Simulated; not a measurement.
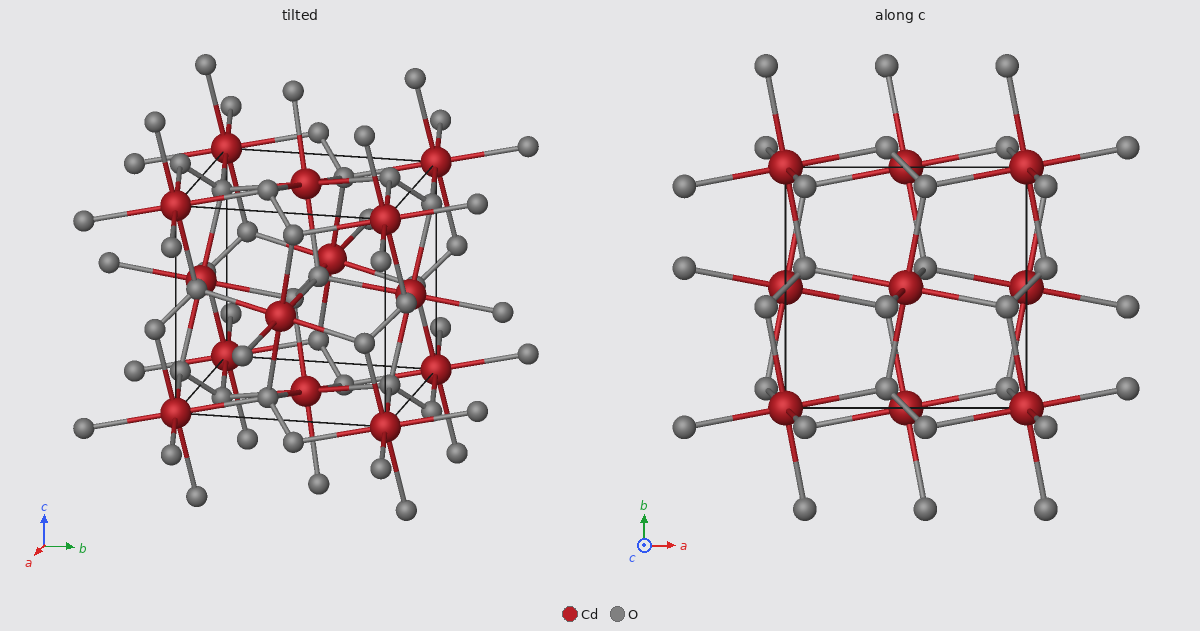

We look at a ball-and-stick model of the crystal slightly off an axis and along the c axis. Thin lines show the conventional unit cell, with boundary atoms drawn in all their periodic places. A few atoms beyond the faces are included.

Edges and angles: a = 5.40 Å, b = 5.40 Å, c = 5.40 Å, α = 90.00°, β = 90.00°, γ = 90.00°.

The composition is CdO$_{2}$.

**Which of the 230 space groups is it?**

Pa-3 (No. 205), with Cd on 4a and O on 8c.

**Which textbook structure type do you recognise?**

Pyrite.

It derives from a structure listed in the Materials Project. Earlier steps of the study may have refined or changed the cell and positions. A calculation with the program used it as input.

The PBE single point behind this (12 atoms in its input) took 29 s of wall time on one thread (processor not recorded). The program was a development build.
